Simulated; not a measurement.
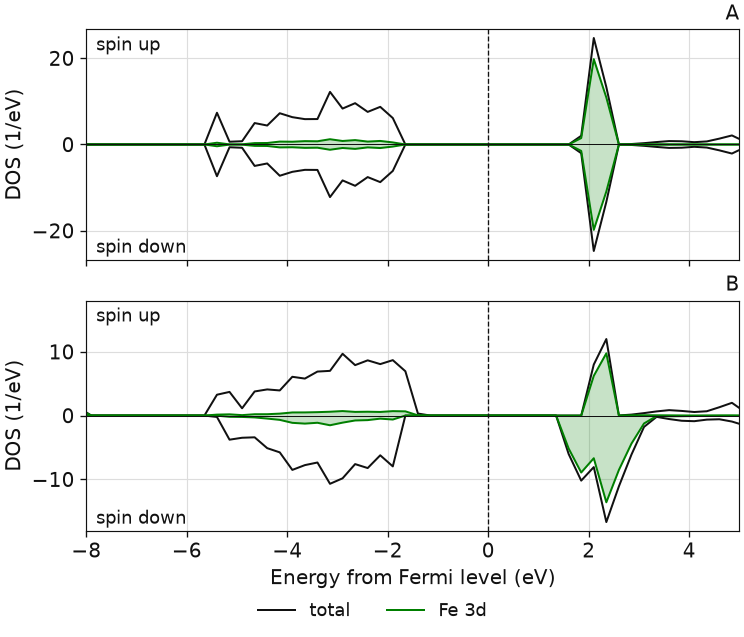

Spin-resolved densities of states of NaFeO₂, space group Pna2_1, 16 atoms in the cell, a database entry, rescaled, in two magnetic states on the same cell (spin down negative; each from its own Fermi level). Computed with an electronic-structure code: DFT with PBE, PAW plane waves, Ueff = 6.67 eV on Fe d; Ueff = 2.52 eV on O p, spin-polarised, 3×3×4 k mesh, Fermi-Dirac smearing of 0.1 eV.

> Which panel is which state: ferrimagnetic and antiferromagnetic?

A is antiferromagnetic (net moment 0.0 μB, local moments 18.2 μB in all, gap 3.77 eV); B is ferrimagnetic (net moment 10.0 μB, local moments 19.1 μB in all, gap 2.97 eV). Unequal spin channels mark a net moment; equal ones mean that moments cancel or are absent.

> Which of these states is lowest in energy?

The antiferromagnetic one; the ferrimagnetic state lies 17 meV an atom higher. Other orders weren't compared here.

The atoms aren't at rest in this cell (largest force 2.4 eV/Å), so the relaxed material can differ.

Of two timed runs behind this (inputs of 16 atoms), the shorter took 2.8 min of wall time and the longer 3.6 min, on 2 threads (processor not recorded). The program was a development build.
